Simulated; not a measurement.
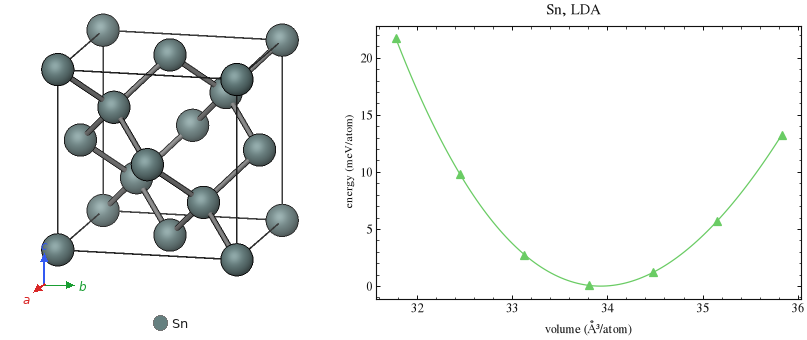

The picture above shows the energy against volume for Sn, space group Fd-3m (No. 227). The conventional cell is drawn beside the plot.

Starting cell:
```
Sn
1.0
     0.00000    3.23334    3.23334
     3.23334    0.00000    3.23334
     3.23334    3.23334    0.00000
Sn
2
Cartesian
  4.8500 4.8500 4.8500
  3.2333 3.2333 3.2333
```

How it was computed, with an electronic-structure code: plane-wave DFT, no spin polarisation; energies at scaled volumes of the given cell, shape and fractions fixed, counted from the fit's minimum, third-order Birch-Murnaghan fit. Level: LDA.

```tsv
setting	value
k mesh	7×7×7
occupations	Fermi–Dirac
smearing width	0.05 eV
potentials	built-in PAW
wave cutoff	420 eV
density cutoff	1680 eV
```

This calculation gives: equilibrium volume 33.93 Å³/atom and bulk modulus 44.5 GPa.

Now the level changes from LDA to r2SCAN. The second calculation uses wave cutoff 500.0 eV. Predict the effect.

The equilibrium volume rises from 33.93 to 35.41 Å³/atom (+4.4 %) and the bulk modulus falls from 44.5 to 43.5 GPa (−2.2 %).

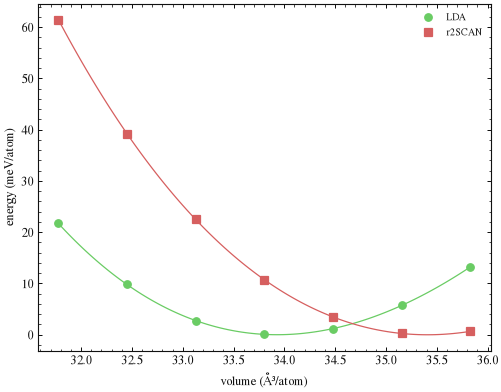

The two results together.

V0 and the bulk modulus come from third-order Birch–Murnaghan fits.

Wall times with 2 atoms in the input: LDA single point (7 runs), 0.89 to 1.3 s each; r2SCAN single point (7 runs), 2.4 to 2.9 s each; LDA equation of state, 7.4 s; r2SCAN equation of state, 18 s. They ran on 2 threads of Intel Xeon Platinum 8259CL (Skylake/Cascade Lake). Each time covers all that its run computed. The hosts were shared with other jobs. The program was a development build.
